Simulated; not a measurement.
The structure in question:

```
CELL_PARAMETERS angstrom
5.41207 0.00000 0.00000
0.00000 5.41331 0.00000
-2.63353 0.00000 4.79664
ATOMIC_POSITIONS crystal
Ti 0.50000 0.36589 0.25000
Ti 0.50000 0.63411 0.75000
O 0.20999 0.87877 0.66715
O 0.79001 0.12123 0.33285
O 0.79001 0.87877 0.83285
O 0.20999 0.12123 0.16715
Ti 0.00000 0.86589 0.25000
Ti 0.00000 0.13411 0.75000
O 0.70999 0.37877 0.66715
O 0.29001 0.62123 0.33285
O 0.29001 0.37877 0.83285
O 0.70999 0.62123 0.16715
```

Question: Describe what this structure looks like.

Answer: The solid is TiO₂. The symmetry is that of C2/c (No. 15), on a base-centred monoclinic lattice. Cell content: 4 Ti, 8 O, that is 4 formula units. The Ti atoms are each bonded to six O in a distorted octahedral arrangement at 1.93 to 2.00 Å. O is coordinated by three Ti at 1.93 to 2.00 Å. Some metal-metal contacts may not be counted. The bonds build a three-dimensional framework.

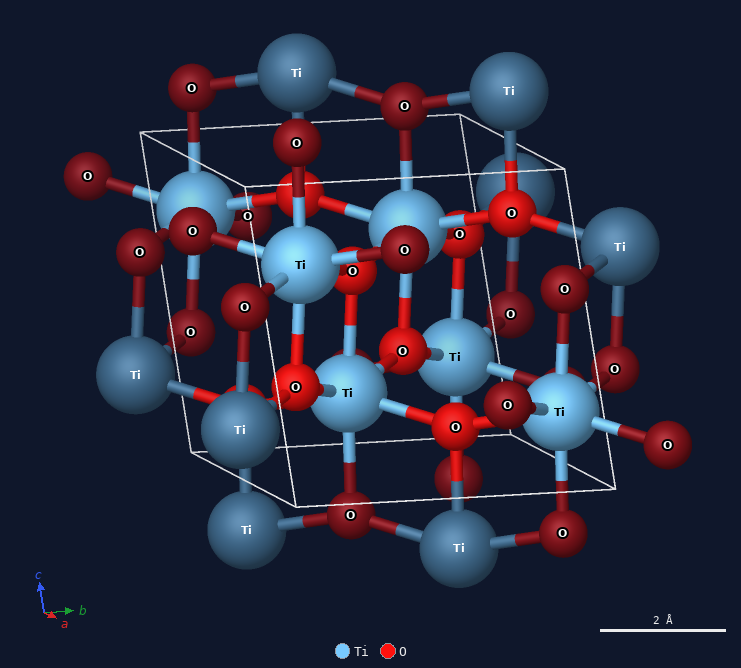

View slightly off an axis, drawn as a ball-and-stick model. The conventional unit cell is drawn as a box. Outside the box, the atoms bonded to those within are drawn, in fainter colours.

The model was built from a structure listed in the Materials Project. Earlier steps of the study, as a rule a relaxation of our own, may have changed the cell and positions, so they can lie some per cent off the listed ones. A calculation with the program used it as input.

At this level of theory the run's own cell isn't at rest (stretched, at -7 GPa), so its distances can differ from those at equilibrium, the more so the softer the solid.

The LDA+U single point behind this (6 atoms in its input) took 3.8 min on one thread of Intel Xeon at 2.5 GHz (Skylake/Cascade Lake), with a peak memory of 1 GiB. The command was `dft run input.yaml --threads 1 --pin off --max-ram 2560MiB --backend cpu --events-out ev --progress --plain --runs-dir out`. The host was shared with other jobs. The program was a development build.
